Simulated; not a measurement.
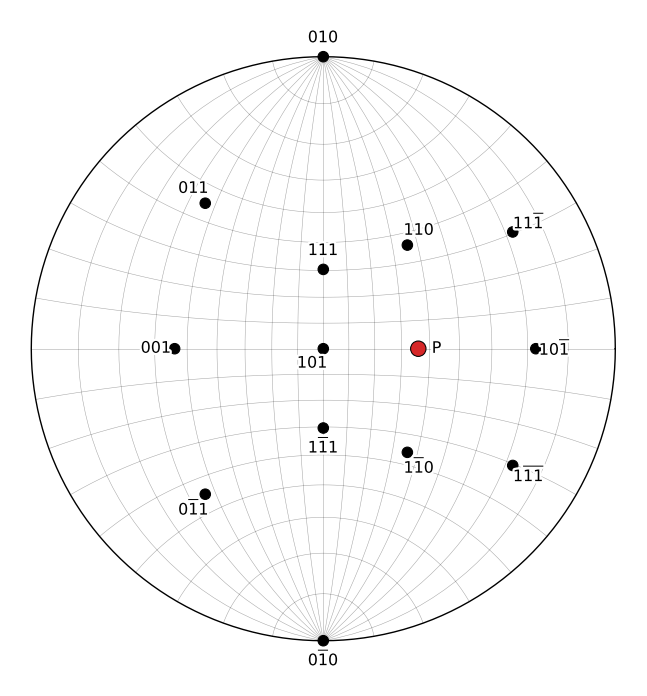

Crystal: FeNi, the input geometry of an electronic-structure calculation (not necessarily at equilibrium). Stereographic projection of plane normals (upper hemisphere) centred on (1 0 1). Geometry calculated from the standardised cell; symmetry tolerance 0.002 Å.

a = 2.874 Å, b = 3.963 Å, c = 3.949 Å, α = 90.00°, β = 90.00°, γ = 90.00°.

> Index the pole marked P.

P is (1 0 0), 36.0° from the centre.

> What is the angle between the normals of (1 0 0) and (1 −1 0), and what are their d_hkl = 1/|g|?

36.0°; d = 2.874 Å and 2.327 Å.

The PBEsol single point behind this (2 atoms in its input) was stopped at its time limit after 33 s of wall time on one thread (processor not recorded). The program was a development build.
